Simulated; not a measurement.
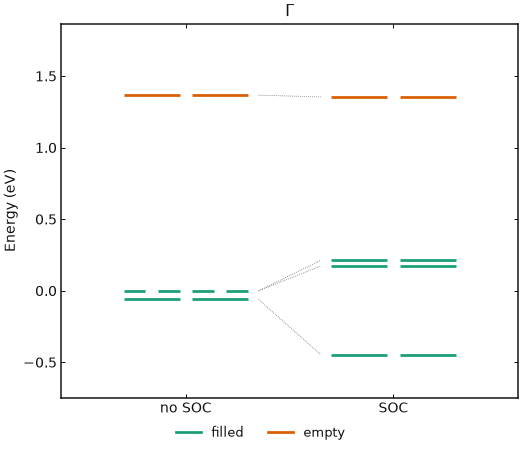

Levels at Γ, each bar one state with spin counted. Zero is the valence top without spin-orbit coupling, and the two sets are aligned on the mean of the six top valence states at Γ.

System: wurtzite AgI, space group P6_3mc, 4 atoms in the cell, relaxed with r2SCAN; a = 4.651 Å, c = 7.598 Å (hexagonal axes). Run without spin-orbit coupling: PBE, built-in PAW set, 6×6×4 k mesh, 420 eV cutoff, Fermi-Dirac smearing of 0.02 eV. Run with it: PBE, built-in PAW set, 6×6×4 k mesh, 420 eV cutoff, fixed occupations. Neither carries moments.

**How does spin-orbit coupling change the valence top at Γ?**

Without it a twofold level lies 0.061 eV above a single one. The coupling mixes them into three pairs, the lower two 0.039 and 0.659 eV under the top one.

**What happens to the direct gaps?**

The vertical gap goes from 1.37 to 1.14 eV at Γ.

**And the smallest gap over all k points computed?**

It narrows from 1.37 eV (valence top at Γ, conduction bottom at Γ) to 1.14 eV.

LDA, GGA and most meta-GGA functionals understate gaps.

Of two timed runs behind this (inputs of 4 atoms), the shorter needed 15 s of wall time and the longer 20 s, on 2 threads of AMD EPYC 7R13 (Zen 3), plus one NVIDIA H100 GPU for one of the runs. Among them: PBE band structure, 15 s on 2 threads. The hosts were shared, so the times are rough. The program was a development build.
